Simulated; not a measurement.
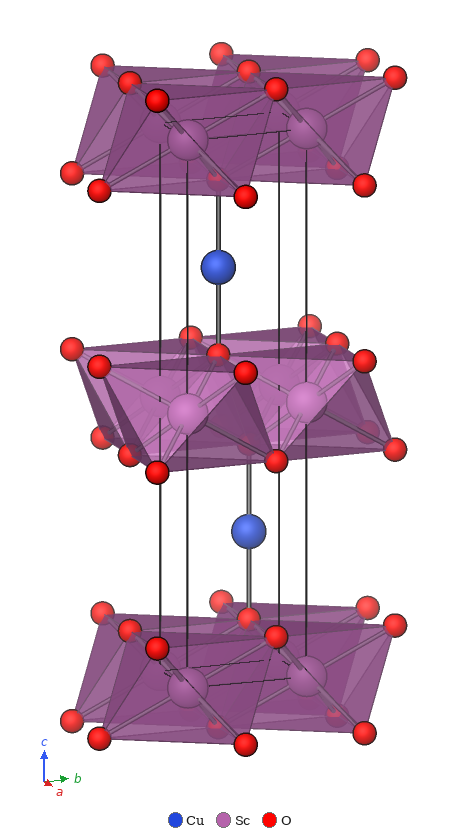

Shown here is a polyhedral view of the crystal, taken slightly off an axis. Lines trace the edges of the conventional unit cell. Some neighbours outside the box are added.

Give a description of the structure.

- The formula is ScCuO2.
- The lattice is primitive hexagonal and the space group P6_3/mmc (No. 194).
- Among the common structure types it is delafossite (2H) type.
- Cell content 2 Sc, 2 Cu, 4 O; Z = 2.
- The polyhedra are ScO6 octahedra; they share edges.
- Cu is linked to two O in a linear arrangement. Each Sc has six O in a distorted octahedral arrangement. O is coordinated by three Sc and one Cu in a distorted tetrahedral arrangement.
- The bonds build a three-dimensional framework.

Note that this is a measured structure from the Crystallography Open Database, scaled to 97.6 % of the listed volume, and that it hasn't been relaxed. It was run through an electronic-structure code as a DFT input.

The run behind this (8 atoms in its input) needed 84 s (wall time) on one thread (processor not recorded). The program was a development build.
